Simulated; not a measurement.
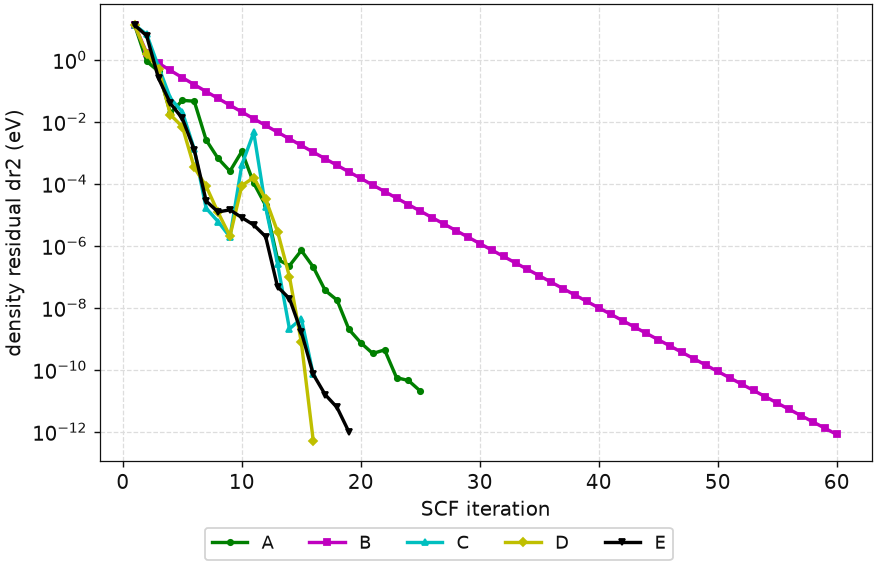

Several SCF runs on one cell, each with SCF settings of its own.
System: RhS2 (Pa-3, 12 atoms in the cell).
Method: DFT, LDA, PAW, plane waves, scalar-relativistic; cutoff 420 eV, 4×4×4 k-mesh, Fermi–Dirac smearing of 0.1 eV, collinear spins.

A: Broyden, beta 0.4, magnetisation mixing 0.1
B: linear mixing, beta 0.2, no preconditioner
C: MSR1 mixing, preconditioner resta (dropped by the program for a metal)
D: default SCF settings
E: Broyden, beta 0.3, preconditioner ldos

Which runs converged, and in how many iterations?

Answer. Run C converged in 16 iterations. Run D converged in 16 iterations. Run E converged in 19 iterations. Run A converged in 25 iterations. Run B converged in 60 iterations.

The converged runs agree in energy within 1 meV per atom.

Run times: 5 timed runs behind this (inputs of 12 atoms) needed 16 to 42 s of wall time each (median 21 s), on 2 threads of Intel Xeon Platinum 8488C (Sapphire Rapids). The hosts were shared with other jobs. The program was a development build.
